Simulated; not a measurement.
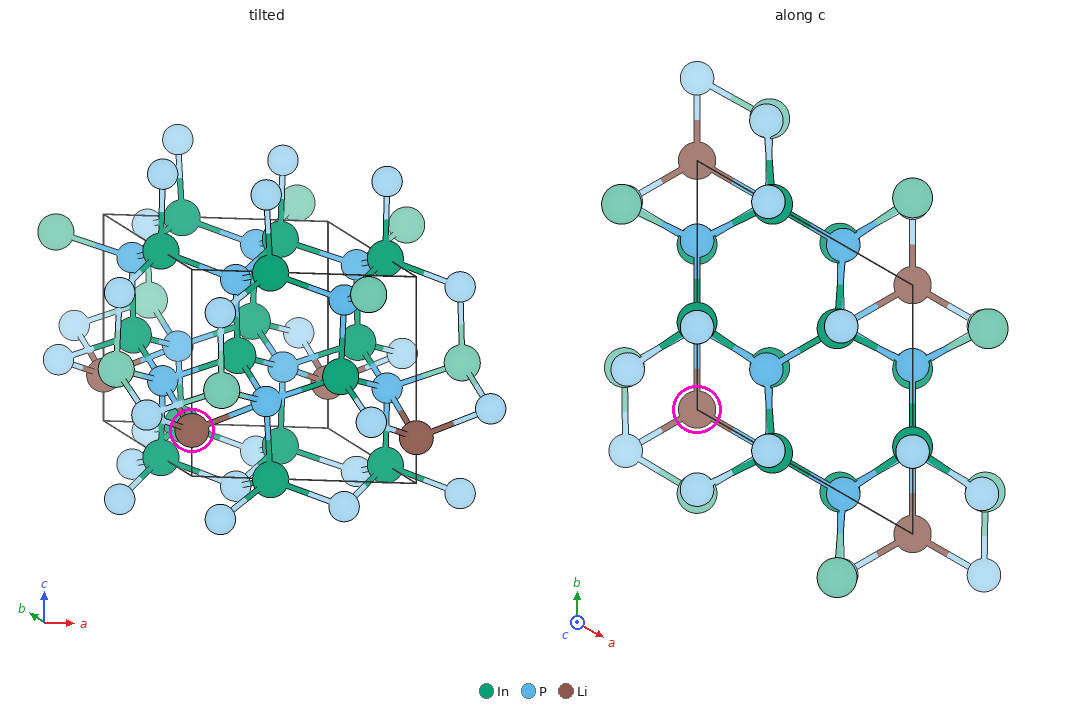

The crystal in a ball-and-stick representation, seen slightly off an axis and along the c axis. The wireframe shows the conventional unit cell. Outside the box, the atoms bonded to those within are drawn, in fainter colours.

The box has a = 7.19 Å, b = 7.19 Å, c = 6.81 Å, α = 90.00°, β = 90.00°, γ = 120.00°.

A stick is drawn for In–P up to 3.18 Å, Li–P up to 3.06 Å (cut-off distances).

**Which compound is drawn?**

LiIn6P6. The cell holds 1 Li, 6 In, 6 P, counting shared atoms by their share.

**What element is marked by the ring, and how is it coordinated?**

It is the only lithium atom in the cell, bonded to three P in a trigonal pyramidal arrangement at about 2.6 Å.

**What space-group symmetry does the structure have?**

P31m (No. 157), with In on 3c, In on 3c, P on 3c, P on 3c and Li on 1a.

**What is In bonded to?**

Four P in a tetrahedral arrangement at about 2.5 to 2.6 Å.

**How far does the bonding extend?**

The bonds build a three-dimensional framework.

Starting structure: a structure listed in the Materials Project, repeated into a supercell with a point defect put in. Later steps of the study changed the cell or its atoms. The program was used for an electronic-structure calculation on it.

Cost: a run of the PBEsol path search behind this (13 atoms in its input) took 35 s on 4 threads of Intel Xeon at 2.6 GHz (Ice Lake), with a peak memory of 1.2 GiB. The command was `dft run input.yaml --threads 4 --pin off --max-ram 8192MiB --backend cpu --events-out ev --progress --plain --runs-dir out`. The host was shared, and the program was a development build.
